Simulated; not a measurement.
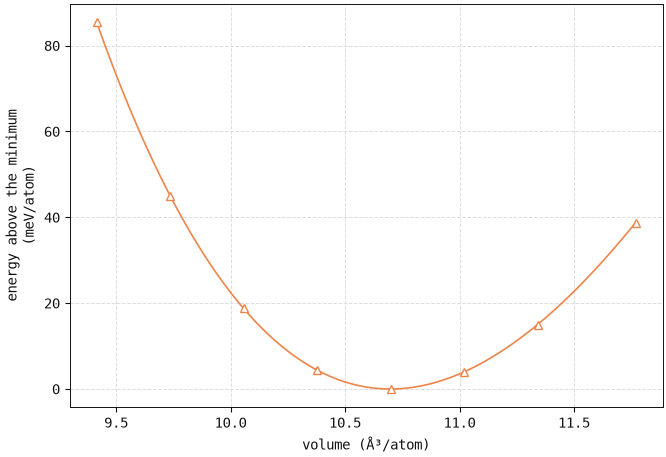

The plot gives the computed energy above the minimum against volume for AgB₂, space group P6/mmm (No. 191).

Structure:
```
CELL_PARAMETERS angstrom
3.02236 0.00000 0.00000
-1.51118 2.61744 0.00000
0.00000 0.00000 4.05727
ATOMIC_POSITIONS crystal
Ag 0.00000 0.00000 0.00000
B 0.33333 0.66667 0.50000
B 0.66667 0.33333 0.50000
```

Method: third-order Birch-Murnaghan fit to density functional energies at scaled volumes of the given relaxed cell, shape and atoms relaxed at each volume (as far as symmetry leaves them free); energies count from the fitted minimum; plane waves with PAW datasets, Γ-centred k mesh. Level: PBE, no spin polarisation.

- wave cutoff: 420 eV
- k mesh: 18×18×10
- occupations: Gaussian
- smearing width: 0.1 eV

From this curve and the settings, what does the calculation give for the pressure at the same points?

The pressure falls from 24.16 GPa at volume 9.415 Å³/atom to −10.50 GPa at 11.769 Å³/atom, and changes sign near 10.70 Å³/atom.

```
volume (Å³/atom)  pressure (GPa)
           9.415           24.16
           9.736           16.47
          10.057           10.01
          10.378            4.57
          10.699           -0.01
          11.020           -3.84
          11.341           -7.05
          11.769          -10.50
```

Wall times with 3 atoms in the input, where recorded: PBE cell relaxation, 48 s; PBE fixed-volume relaxation (7 runs), 61 to 72 s each. They ran on one thread of Intel Xeon at 2.5 GHz (Skylake/Cascade Lake). This isn't a like-for-like benchmark. The hosts were shared, so the times are rough. The program was a development build.
